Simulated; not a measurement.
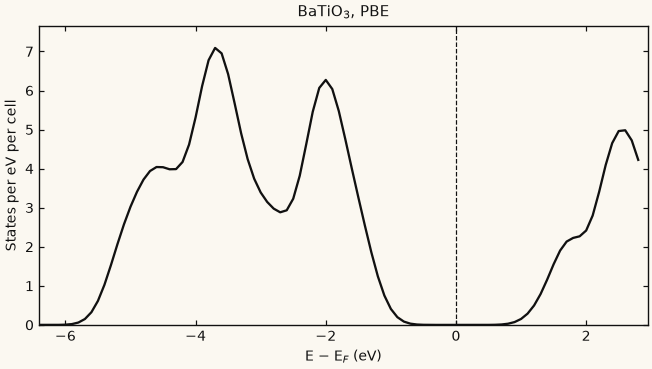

Density of states. Energies are counted from the Fermi level. The DOS curve is built from the levels of the k mesh with Gaussians 0.55 eV wide, which also blur the band edges; ripples of that width can come from the mesh.

Calculation on BaTiO$_{3}$, space group Amm2 (No. 38), 5 atoms in the primitive cell, relaxed with r2SCAN; a = 3.96 Å, b = 4.05 Å, c = 4.05 Å, α = 89.67°, β = 90.00°, γ = 90.00°.

PBE, built-in PAW set, no spin polarisation, no spin-orbit coupling, 6×6×6 k mesh, 420 eV cutoff.

**Metal or insulator, going by the density of states?**

There is a gap; over the k points computed it is 2.29 eV (indirect; the smallest direct gap on the k mesh is 2.71 eV).

LDA, GGA and most meta-GGA functionals understate gaps. The cell is at 3 GPa in this functional. The cell comes from a database of computed structures, and whether it is the stable form of this composition wasn't checked.

The PBE band structure behind this (5 atoms in its input) needed 6.3 s on 4 threads of Arm Neoverse V1, with a peak memory of 0.45 GiB. The host was shared, so the time is rough. The program was a development build.
